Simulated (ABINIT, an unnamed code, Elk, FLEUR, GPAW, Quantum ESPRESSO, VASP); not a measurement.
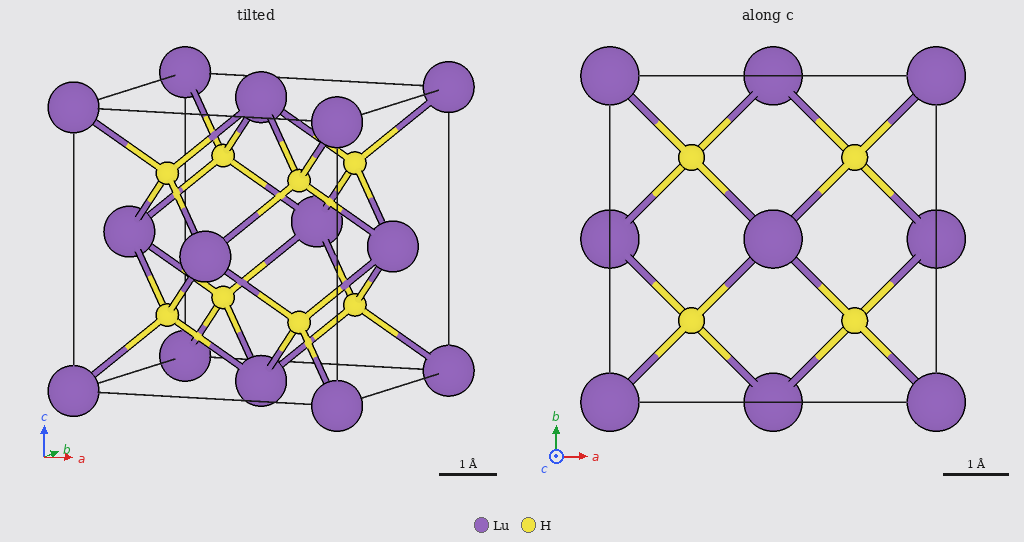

LuH₂, fluorite (CaF₂ type), space group Fm-3m (No. 225), a = 5.033 Å, b = 5.033 Å, c = 5.033 Å, α = 90.00°, β = 90.00°, γ = 90.00° (10.62 Å³/atom). The structure above is drawn in ball-and-stick style and viewed slightly off an axis and along the c axis. The frame is the conventional unit cell; atoms at its boundary are shown with their periodic copies. The cell is a structure as deposited in the Crystallography Open Database.

The cell was scaled uniformly, at fixed shape and fractional positions, in seven programs or potential sets. Alike in all runs: functional PBE; k mesh 9 × 9 × 9 on the run's cell of 3 atoms; occupations fermi-dirac, width 0.05 eV; no spin polarisation; no spin-orbit coupling.

Energies from VASP (PBE potentials, release 64 Lu, H):

| volume (Å³/atom) | E − E(lowest point) (meV/atom) |
| --- | --- |
| 9.987 | 10.98 |
| 10.199 | 4.51 |
| 10.412 | 0.94 |
| 10.624 | 0.00 |
| 10.837 | 1.47 |
| 11.049 | 5.10 |
| 11.262 | 10.71 |

Question: What equilibrium volume and bulk modulus do these points give?

Answer: V0 = 10.60 Å³/atom (a0 = 5.029 Å), B0 = 91.0 GPa and B0′ = 3.8. V0 lies 0.3 % below the volume of the cell as given.

The same fit in all programs:

| program | V0 (Å³/atom) | a0 (Å) | B0 (GPa) | B0′ |
| --- | --- | --- | --- | --- |
| VASP (PBE potentials, release 64 Lu, H) | 10.60 | 5.029 | 91.0 | 3.8 |
| Elk (all-electron) | 10.54 | 5.020 | 91.0 | 3.8 |
| FLEUR (all-electron) | 10.54 | 5.020 | 91.0 | 3.9 |
| Quantum ESPRESSO (SSSP 1.3 efficiency) | 10.56 | 5.022 | 91.3 | 3.9 |
| GPAW (PAW data 1.2.1) | 10.56 | 5.023 | 91.2 | 3.9 |
| unnamed-code LAPW (all-electron) | 10.54 | 5.020 | 91.0 | 3.8 |
| ABINIT (JTH PAW PBE v2.0) | ? | ? | ? | ? |

Question: Estimate the row of ABINIT (JTH PAW PBE v2.0).

Answer: V0 = 10.59 Å³/atom, a0 = 5.028 Å, B0 = 92.6 GPa and B0′ = 3.8. The other rows span 10.54 to 10.60 Å³/atom and 91.0 to 91.3 GPa.

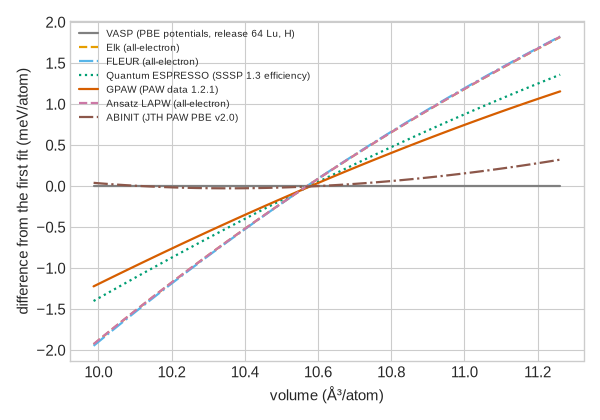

Each fitted curve, counted from its own minimum, less that of VASP (PBE potentials, release 64 Lu, H). With one functional throughout, the spread comes from potentials, basis sets and numerical settings; B0′ is uncertain by a few tenths over so narrow a range.

Notes on single rows: GPAW (PAW data 1.2.1): one-centre terms of the f shell are cut off.

Wall times with 3 atoms in the input, where recorded: PBE equation of state in the unnamed code, 28 s on 2 threads. The times give a sense of scale. The hosts were shared with other jobs. The unnamed code was a development build. Quantum ESPRESSO was version 7.5.
